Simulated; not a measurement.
Geometry relaxation, with input and output: Ta4N (part 2 of 2)

Ta4N (slab, 5 atoms in the cell); DFT PBE, scalar-relativistic, plane waves, PAW, PAW set soft_1, no spin polarisation; cutoff 420 eV, 9×6×1 k-mesh, Gaussian smearing of 0.1 eV. The structure derives from an entry of the Crystallography Open Database. The input holds or restrains some coordinates.

Geometry of the input (Å; fractional positions):
```
2.9862  0.0000  0.0000
0.0000  4.2231  0.0000
0.0000  0.0000  19.7920
Ta 0.5000  0.5000  0.2021
Ta 0.0000  0.0000  0.2775
Ta 0.5000  0.5000  0.3569
Ta 0.0000  0.0000  0.4190
N  0.5000  0.2000  0.4796
```

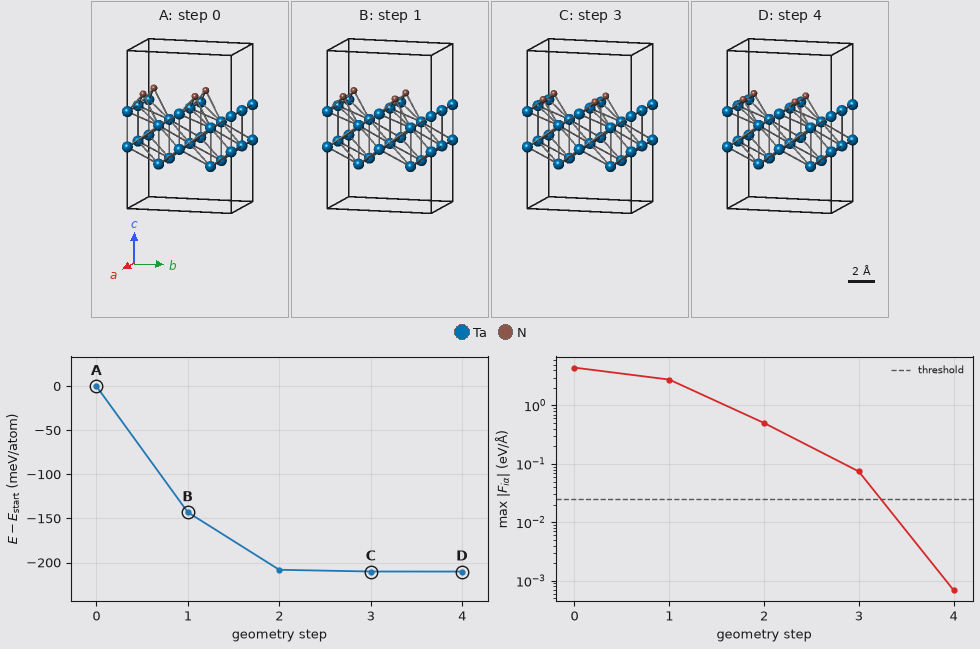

**Figure 1.** Frames of the restrained relaxation (ball-and-stick view of the 2 × 2 repeat of the cell, with the vacuum cut short, seen slightly off an axis) above the curves, on which the letters mark them (the first geometry is step 0 here and step 1 in the log).

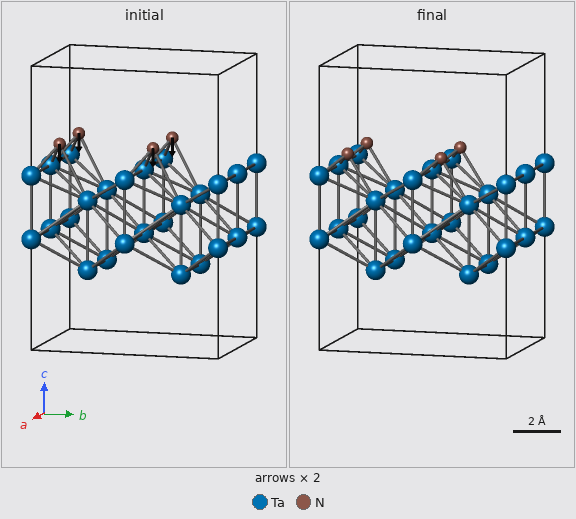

**Figure 2.** Before (left) and after (right) the restrained relaxation, at one scale (ball-and-stick view of the 2 × 2 repeat of the cell, with the vacuum cut short, seen slightly off an axis). The black arrows give the displacements, magnified 2 times. N5 moves most: 0.43 Å. Ta stays in place. The lattice vectors keep their values. Among the contacts that change: Ta3–N5 2.740 → 2.367 Å, Ta4–N5 2.093 → 1.880 Å. Among the angles that change: Ta4–N5–Ta4 91.0° → 105.1°, Ta3–N5–Ta4 71.2° → 83.9°. The energy falls by 210 meV per atom in 4 geometry steps. The largest force component left free by the constraints goes from 4.4 to 0.00069 eV/Å. (Atoms are counted from 1 in the order of the input.)

```
WARN: The input density's exchange-correlation potential varies sharply where the density is thin. Do not read a vacuum level from v_tot or v_xc, or from such a field of the output density. On a cell that repeats whose density bears no net charge and no dipole along the vacuum's axis use v_es (v_loc + v_h of the components); under efield.dipole_correction with no amplitude use v_es + v_field, which holds any external_charges[].barrier, or the levels of the report's work_function block, which leave it out; under a non-zero efield.amplitude the vacuum is tilted and has no level; on a cell that repeats and bears such a dipole with no correction it is tilted too, and efield.dipole_correction with no amplitude gives each side of its ramp a level where efield: is served; in a cell that repeats whose density bears a net charge (total_charge, or a fill off its count) it is curved and has none; of a slab under crystal.periodic whose density bears no net charge use v_es, which has a level on each side, short of where the two are joined; of another it falls or rises all the way out and has none; of a slab beside external_charges read slab_vacuum_level instead, which it has where they leave it neutral. The grid or the basis barely resolves most such structure, and the values can differ between equally converged runs; as a rule a tighter scf.convergence.dr2_threshold does not remove it. Where the density itself ripples (under the LDA too) a higher basis.ecutwfc lessens it. The files hold the spikes' plane waves up to the density's cutoff. Files: v_tot and the like, and their columns of v_z.tsv (output.write_potential); v_xc and the like, and their columns of v_comp_z.tsv (output.write_potential_components); where files of the output density stand in their place, no point of their own thin density is over the threshold below, and this is of outcome.potential() and, of a run that writes arrays (npy), the arrays of these names. Measured: with its Gaussian average of σ = 0.25 Å subtracted twice, the exchange-correlation potential is over 0.1 eV at 5 of the grid points where the equally averaged density (valence and model cores) is under 1e-3 e/Å³, and 0.105 eV at the most among them, at an averaged density of 5.1e-8 e/Å³. See output.write_potential in the manual, Limitations
SCF converged after 5 iterations
Free energy (F): -40113.660956 eV
Harris-Foulkes:  -40113.660956 eV  (|F-HF|=7.67e-9)
Internal energy: -40113.639488 eV  (E = F + TS)
E sigma→0 (E₀):  -40113.650222 eV
Entropy (-TS):   -0.021468 eV (-4.294 meV/atom)
Fermi energy:    2.754673 eV
Dipole field:    D = -0.061089 V/Å  (p = -0.084263 e·Å, saw-weighted, corrected)
Work function:   Φ+ = 5.0282 eV   Φ− = 3.8191 eV
Levels:          The Fermi level and band energies are counted from a zero that moves with the ramp; work functions are not
--- Per-component energies (eV) ---
  E_band       = -1291.577201
  E_kinetic    = 1694.409040
  E_local      = -38963.514071  (includes V_loc(G=0)·N_el)
  E_nonlocal   = -7.190803
  E_hartree    = 18710.191420
  E_xc         = -1339.179477
  E_vxc        = -1002.582556  (∫ρ·V_xc dr)
  E_paw        = -33346.367584  (= ΣΔE_a)
  E_vpaw       = -432.099281  (= ΣTr[D̂ρ^β])
  E_aug_tail   = 0.001223  (compensation charges beyond the density's cutoff)
  E_efield     = 0.002574  (sawtooth field / dipole correction)
  E_vefield    = -0.983842  (∫n·V_field dr)
  E_ewald      = 13138.008191
  E_smearing   = -0.021468  (= −TS)
  E_closure    = -0.000000  (closes the sum)
  Σ components = -40113.660956   (vs F -40113.660956, Δ=0.00e0)
--- Forces (eV/Å), atoms counted from 1 ---
  atom   1  Ta     0.00000000     0.13069521     1.55021521
  atom   2  Ta    -0.00000000     0.11722256    -1.79048265
  atom   3  Ta    -0.00000000    -0.56652625    -1.12144593
  atom   4  Ta     0.00000000    -1.08628165     1.36238151
  atom   5  N      0.00000000     1.40498044    -0.00069404
  max |Σ_I F_I| component: 9.03e-5 eV/Å
--- Band table (eV; the first three rows and the last of 20) ---
  k-point 0: bands = ["-65.3233", "-64.8834", "-64.8110", "-64.6327", "-31.9391", "-31.9051", "-31.7413", "-31.5860", "-31.4228", "-31.4072", "-31.2633", "-31.2456", "-31.0539", "-31.0353", "-30.8991", "-30.8463", "-11.7119", "-4.0768", "-2.5261", "-1.7719", "-1.1848", "-1.1098", "-0.3812", "0.2623", "1.6246", "1.7680", "2.1057", "2.7345", "3.1118", "3.4501", "3.5864", "3.6337", "4.6467", "5.0377", "5.3863"]
  k-point 1: bands = ["-65.3228", "-64.8809", "-64.8107", "-64.6361", "-31.9723", "-31.8556", "-31.8105", "-31.5346", "-31.4471", "-31.4010", "-31.2283", "-31.2279", "-31.0418", "-31.0394", "-30.9297", "-30.8666", "-11.6830", "-3.8216", "-2.5161", "-1.7606", "-1.1947", "-1.1032", "-0.4489", "0.3638", "1.5628", "1.9535", "2.2218", "2.6159", "3.1054", "3.4537", "3.6007", "4.0156", "4.1657", "4.9877", "5.4457"]
  k-point 2: bands = ["-65.3219", "-64.8757", "-64.8098", "-64.6430", "-32.0074", "-31.8855", "-31.7683", "-31.6042", "-31.3884", "-31.3755", "-31.1855", "-31.1714", "-31.0472", "-31.0396", "-30.9855", "-30.9156", "-11.6260", "-3.1606", "-2.4867", "-1.7836", "-1.2129", "-1.1547", "-0.6315", "0.6641", "1.6818", "1.9917", "2.2600", "2.6445", "3.2707", "3.4128", "3.7365", "3.8334", "4.1083", "4.6646", "4.8803"]
  k-point 19: bands = ["-65.2941", "-64.8450", "-64.7810", "-64.6113", "-32.0913", "-31.9639", "-31.8763", "-31.8328", "-31.7360", "-31.5306", "-31.4421", "-31.3529", "-31.2330", "-31.0929", "-31.0274", "-30.9729", "-10.9092", "-2.2533", "-1.7773", "-0.4008", "-0.2223", "0.6706", "0.8327", "0.9115", "1.2261", "1.9122", "2.0632", "2.4449", "2.5218", "3.2370", "3.6635", "4.1895", "4.7167", "4.8990", "5.1350"]
--- Relaxed structure (5 steps of the walk, 5 accepted, 0 SCFs on fresh bases) ---
  F+E_penalty+E_count = -40113.66095564 eV   max|allowed force component| = 6.940e-4 eV/Å
  atoms:
    - { symbol: Ta, position: [0.5, 0.5, 0.20210145870000001] }
    - { symbol: Ta, position: [0.0, 0.0, 0.27754038430000005] }
    - { symbol: Ta, position: [0.5, 0.5, 0.35685102170000005] }
    - { symbol: Ta, position: [0.0, 0.0, 0.41895830620000013] }
    - { symbol: N, position: [0.5, 0.2, 0.4578658211640656] }
```

### Trajectory as extended XYZ (Å, eV, eV/Å), 5 frames, from step=1 to step=5
```
5
Lattice="2.9862 0.0000 0.0000 0.0000 4.2231 0.0000 0.0000 0.0000 19.7920" Properties=species:S:1:pos:R:3:forces:R:3 step=1 energy=-40112.60994
Ta    1.4931    2.1115    4.0000    0.0000   0.0608   1.6157
Ta    0.0000    0.0000    5.4931    0.0000   0.1152  -1.7724
Ta    1.4931    2.1115    7.0628    0.0000  -0.0925  -0.9458
Ta    0.0000    0.0000    8.2920    0.0000   1.7301   5.5373
N     1.4931    0.8446    9.4920    0.0000  -1.8138  -4.4359
5
Lattice="2.9862 0.0000 0.0000 0.0000 4.2231 0.0000 0.0000 0.0000 19.7920" Properties=species:S:1:pos:R:3:forces:R:3 step=2 energy=-40113.32492
Ta    1.4931    2.1115    4.0000    0.0000   0.0772   1.5815
Ta    0.0000    0.0000    5.4931    0.0000   0.1237  -1.7696
Ta    1.4931    2.1115    7.0628    0.0000  -0.3294  -0.9978
Ta    0.0000    0.0000    8.2920    0.0000   0.9457   3.9566
N     1.4931    0.8446    9.2970    0.0000  -0.8186  -2.7701
5
Lattice="2.9862 0.0000 0.0000 0.0000 4.2231 0.0000 0.0000 0.0000 19.7920" Properties=species:S:1:pos:R:3:forces:R:3 step=3 energy=-40113.65088
Ta    1.4931    2.1115    4.0000    0.0000   0.1187   1.5546
Ta    0.0000    0.0000    5.4931    0.0000   0.1187  -1.7809
Ta    1.4931    2.1115    7.0628    0.0000  -0.5378  -1.0901
Ta    0.0000    0.0000    8.2920    0.0000  -0.6520   1.8204
N     1.4931    0.8446    9.1020    0.0000   0.9505  -0.5015
5
Lattice="2.9862 0.0000 0.0000 0.0000 4.2231 0.0000 0.0000 0.0000 19.7920" Properties=species:S:1:pos:R:3:forces:R:3 step=4 energy=-40113.66074
Ta    1.4931    2.1115    4.0000    0.0000   0.1327   1.5492
Ta    0.0000    0.0000    5.4931    0.0000   0.1162  -1.7935
Ta    1.4931    2.1115    7.0628    0.0000  -0.5683  -1.1262
Ta    0.0000    0.0000    8.2920    0.0000  -1.1538   1.2980
N     1.4931    0.8446    9.0563    0.0000   1.4721   0.0742
5
Lattice="2.9862 0.0000 0.0000 0.0000 4.2231 0.0000 0.0000 0.0000 19.7920" Properties=species:S:1:pos:R:3:forces:R:3 step=5 energy=-40113.66096
Ta    1.4931    2.1115    4.0000    0.0000   0.1307   1.5502
Ta    0.0000    0.0000    5.4931    0.0000   0.1172  -1.7905
Ta    1.4931    2.1115    7.0628    0.0000  -0.5665  -1.1214
Ta    0.0000    0.0000    8.2920    0.0000  -1.0863   1.3624
N     1.4931    0.8446    9.0621    0.0000   1.4050  -0.0007
```

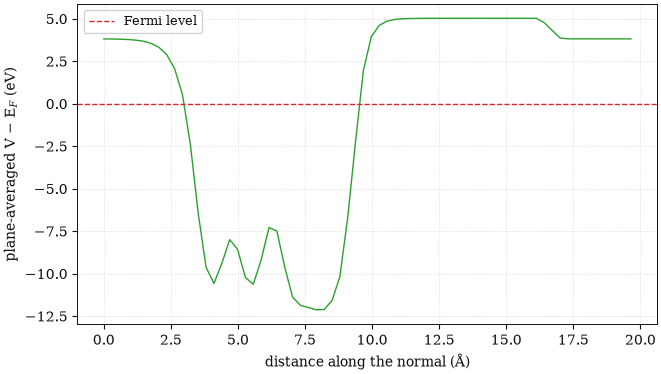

**Figure 3.** Plane average of the electrostatic potential energy of an electron across the cell, from the Fermi level. The vacuum level lies 5.03 eV above the Fermi level on the upper side and 3.82 eV on the lower.

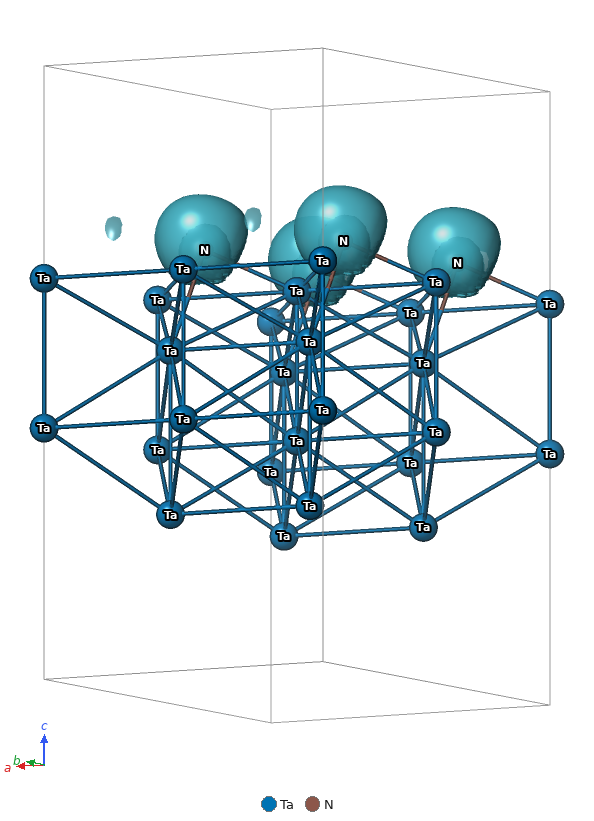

**Figure 4.** Isosurface of the ELF at 0.75 (cyan), seen at an oblique angle. Only the valence region is drawn (cores and ρ < 0.01 e/Å³ removed). Sticks mark near contacts. Profiles from the grid: Ta–N (1.88 Å): the ELF peaks at about 0.80 in the valence shell of N, 0.6 Å from its nucleus, and drops to about 0.35 between the two atoms. Ta–Ta (2.80 Å): the ELF is about 0.35 at the midpoint (no shared electron pair). The fields are those of the smooth PAW valence density.

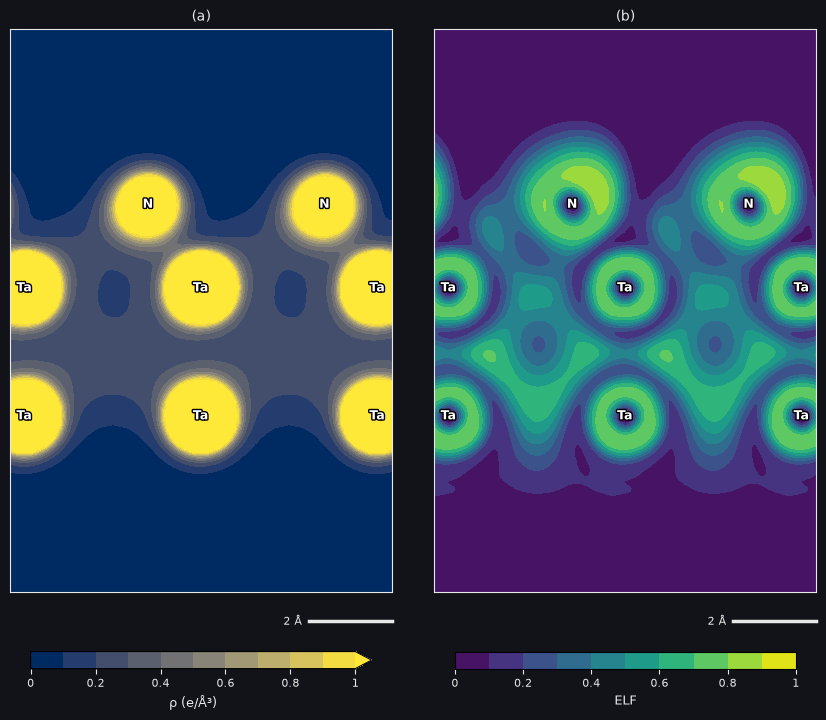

**Figure 5.** (a) valence charge density (pseudo); (b) electron localisation function on the (100) plane of the calculation cell, a cut from vacuum to vacuum. The section cuts through Ta and N sites. Ta–Ta (3.06 Å): ρ at the midpoint is about 0.27 e/Å³; the ELF is about 0.40 at the midpoint (no localised pair between them). The density dies away to nearly zero in the vacuum. The strong features right at Ta lie inside the PAW spheres (semicore, d or f shells) and say nothing about bonding.

### Summary

```tsv
quantity	value
outcome	converged under the restraints of the input
electrons treated	57
free energy	−40113.6610 eV
work function, top face	5.03 eV
work function, bottom face	3.82 eV
Fermi energy	2.755 eV
gap on the k-point mesh	none (metallic)
final volume	249.60 Å³
work function (upper face)	5.03 eV
largest force (length of the vector) at the end, held atoms and coordinates included	1.794 eV/Å
hardware	2 threads of Arm Neoverse V1, 24 GiB of memory available, shared host
wall time	46 s (CPU time 92 s)
peak memory	0.49 GiB
```

### Remarks

The program warns: the exchange-correlation potential is rough where the density is thin. Spin–orbit coupling is left out, which matters for Ta. The cell holds an odd number of electrons but the run has no spin polarisation.
